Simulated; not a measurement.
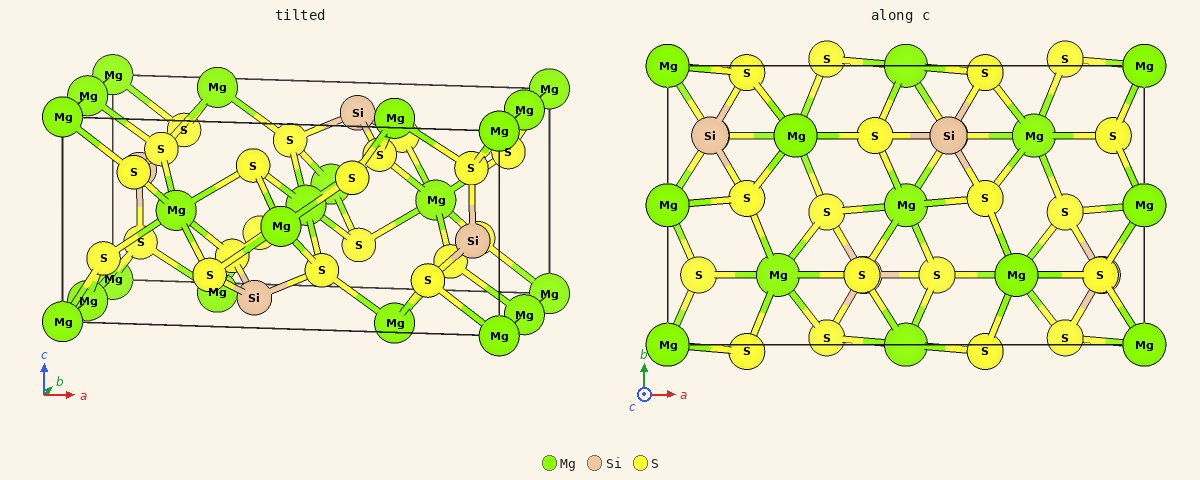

Drawn in the ball-and-stick manner and seen slightly off an axis and along the c axis. The wireframe shows the conventional unit cell.

Cell constants: a = 12.707 Å, b = 7.433 Å, c = 5.928 Å, α = 90.00°, β = 90.00°, γ = 90.00°.

Which compound is drawn?

Mg2SiS4. The cell holds 8 Mg, 4 Si, 16 S, counting shared atoms by their share.

Which atoms are bonded to Mg?

Each Mg has six S in a distorted octahedral arrangement at about 2.6 Å.

What kind of network do the bonds form?

The bonds build a three-dimensional framework.

Provenance: a structure listed in the Materials Project. Earlier steps of the study may have refined or changed the cell and positions. An electronic-structure calculation with the program was run on it.

Run time: the run behind this (28 atoms in its input) took 4.2 min of wall time on one thread of Intel Xeon Platinum 8259CL (Skylake/Cascade Lake). The host was shared, so the time is rough. The program was a development build.
